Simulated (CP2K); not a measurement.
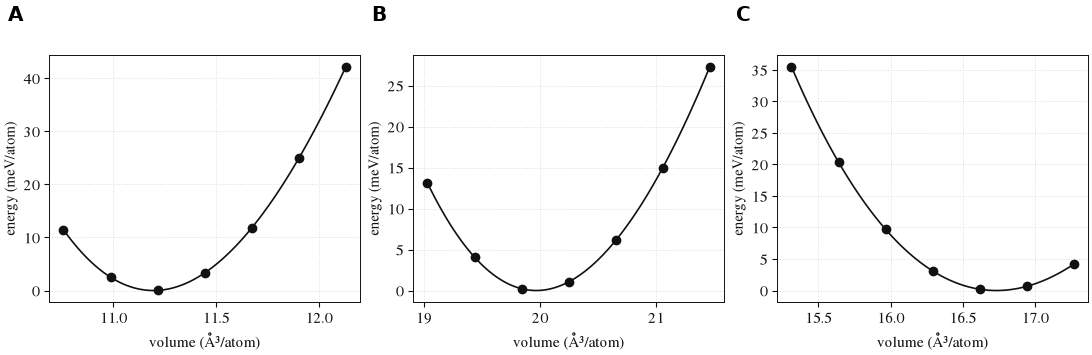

Each panel shows the energy against volume for one of these solids: AlP, F-43m (No. 216); BeSe, F-43m (No. 216); GaN, F-43m (No. 216).

Calculation (CP2K 2026.2): DFT in Gaussian orbitals with a plane-wave density, no spin polarisation; energies at scaled volumes of the given cell, shape and fractions fixed, counted from the fit's minimum, third-order Birch-Murnaghan fit. Level: LDA.

Which panel belongs to which solid?

Answer. A is GaN (energy from 0.02 meV/atom to 42.20 meV/atom, V0 11.2 Å³/atom, B0 200 GPa); B is AlP (energy from 0.22 meV/atom to 27.31 meV/atom, V0 19.97 Å³/atom, B0 88.4 GPa); C is BeSe (energy from 0.20 meV/atom to 35.52 meV/atom, V0 16.73 Å³/atom, B0 82 GPa).

Run times: 3 timed runs behind this (LDA equation of state; inputs of 2 atoms) took 84 s to 24 min of wall time each, on one thread of AMD EPYC 7571 or Arm Neoverse V1. The hosts were shared with other jobs.
